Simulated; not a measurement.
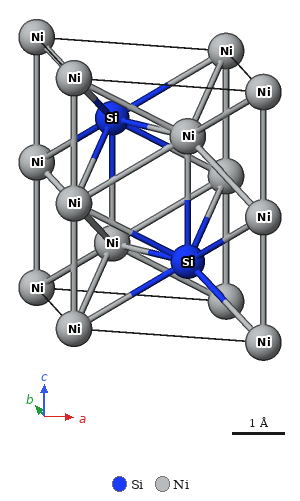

Phonons of a crystal of SiNi2, at the zone centre. Style: ball-and-stick. Shown: the cell of the calculation, slightly off an axis.

Computed with DFT PBE, scalar-relativistic, plane waves, PAW.

The input:
```yaml
crystal:
  lattice:
    - [3.9139192283, 0.0, 0.0]
    - [-1.9569596142, 3.38955348, 0.0]
    - [0.0, 0.0, 4.9941756778]
  atoms:
    - { symbol: Si, position: [0.3333333333, 0.6666666667, 0.75] }
    - { symbol: Si, position: [0.6666666667, 0.3333333333, 0.25] }
    - { symbol: Ni, position: [0.0, 0.0, 0.0] }
    - { symbol: Ni, position: [0.0, 0.0, 0.5] }
    - { symbol: Ni, position: [0.3333333333, 0.6666666667, 0.25] }
    - { symbol: Ni, position: [0.6666666667, 0.3333333333, 0.75] }
basis:
  ecutwfc: 420
kpoints:
  mp_grid: { grid: [12, 12, 8] }
hamiltonian:
  xc: pbe
scf:
  occupations: { method: fermi_dirac, width: 0.15 }
output:
  eigenvalues: true
phonons:
  method: dfpt
  eigenvectors: true
```

Command:
```bash
dft run input.yaml --threads 1 --pin off --max-ram 2560MiB --backend cpu --events-out ev --progress --plain --runs-dir out
```

The frequencies depend somewhat on the k-mesh and the smearing.

Q: Give the spectrum at this point.

A: The calculation's cell holds 6 atoms, so there are 15 optical modes, in 10 levels. The optical modes span 2B₁g + 2E₂g + E₂u + 2A₂u + 2E₁u + B₂u. No level is unstable.

| level | symmetry | frequency (cm⁻¹) | activity |
| --- | --- | --- | --- |
| 1 | B₁g | 121 | silent |
| 2 | E₂g | 128 | Raman-active |
| 3 | E₂u | 138 | silent |
| 4 | A₂u | 153 | infrared-active |
| 5 | A₂u | 192 | infrared-active |
| 6 | E₁u | 213 | infrared-active |
| 7 | B₁g | 254 | silent |
| 8 | B₂u | 289 | silent |
| 9 | E₁u | 374 | infrared-active |
| 10 | E₂g | 387 | Raman-active |

In this calculation the crystal has no gap, so free carriers would screen its infrared response.

The modes drawn as arrows (one member of each degenerate set), 6 of the levels:

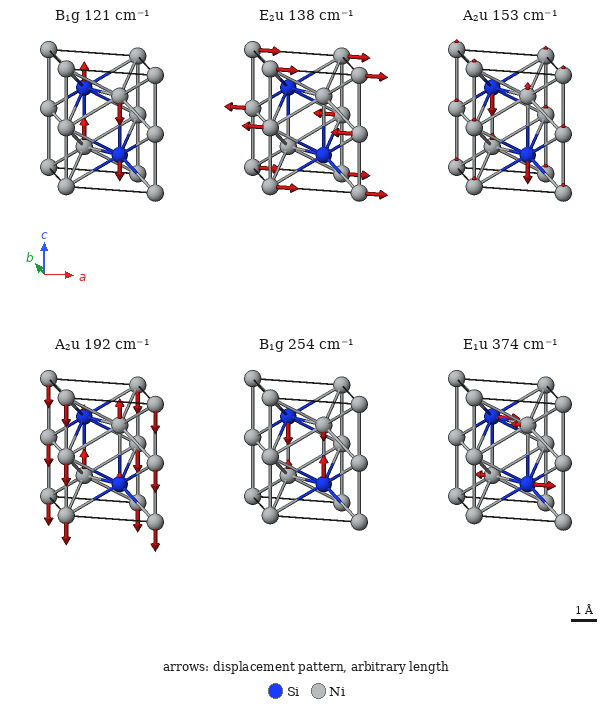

Limits of the set-up: an element that often carries a moment was run without spin polarisation.

The PBE phonon run behind this needed 15 min on one thread of AMD EPYC 9R45 (Zen 5), with a peak memory of 2.5 GiB. The host was shared, so the time is rough. The program was a development build.
